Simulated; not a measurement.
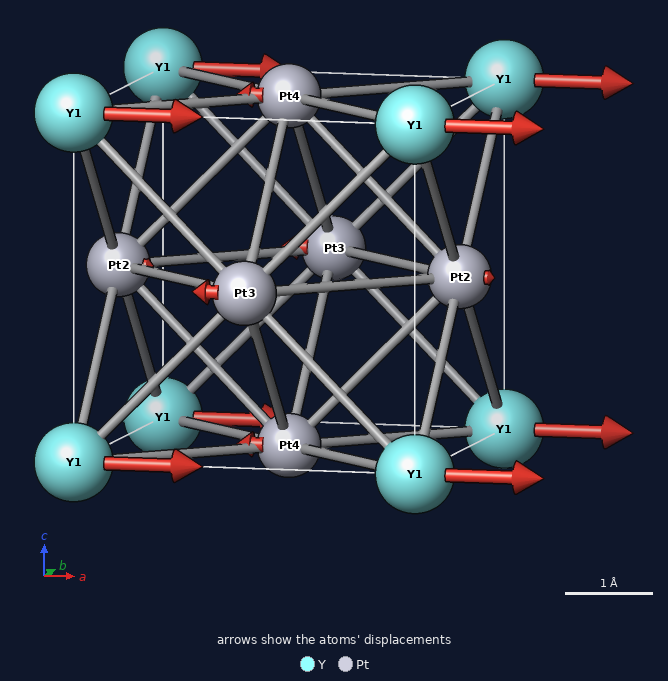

One vibrational mode of solid YPt$_{3}$ at the zone centre. The red arrows give the relative displacements of the atoms. The picture is a ball-and-stick view of the cell of the calculation, seen slightly off an axis.

Method: DFT PBEsol, scalar-relativistic, plane waves, PAW.

Input file:
```yaml
crystal:
  lattice:
    - [4.0642508651, 0.0, 0.0]
    - [0.0, 4.0642508651, 0.0]
    - [0.0, 0.0, 4.0642508651]
  atoms:
    - { symbol: "Y", position: [0.0, 0.0, 0.0] }
    - { symbol: Pt, position: [0.0, 0.5, 0.5] }
    - { symbol: Pt, position: [0.5, 0.0, 0.5] }
    - { symbol: Pt, position: [0.5, 0.5, 0.0] }
basis:
  ecutwfc: 420
kpoints:
  mp_grid: { grid: [10, 10, 10] }
hamiltonian:
  xc: pbesol
scf:
  occupations: { method: fermi_dirac, width: 0.15 }
output:
  eigenvalues: true
phonons:
  method: dfpt
  eigenvectors: true
```

Run as
```bash
dft run input.yaml --threads 1 --pin off --max-ram 3072MiB --backend cpu --events-out ev --progress --plain --runs-dir out
```

The frequencies depend somewhat on the k-mesh and the smearing.

### Describe the mode and give its frequency.

This is the T₁u mode (triply degenerate; one member of the set is drawn) at 203 cm⁻¹, the highest optical level, infrared-active by symmetry. All motion is along a; the kinetic energy is shared as Y 73 %, Pt 27 %. The crystal is a metal, so free carriers screen the infrared response.

A run of the PBEsol phonon calculation behind this took 3.2 min of wall time on one thread of Arm Neoverse V2, with a peak memory of 1.7 GiB. The host was shared, so the time is rough. The program was a development build.
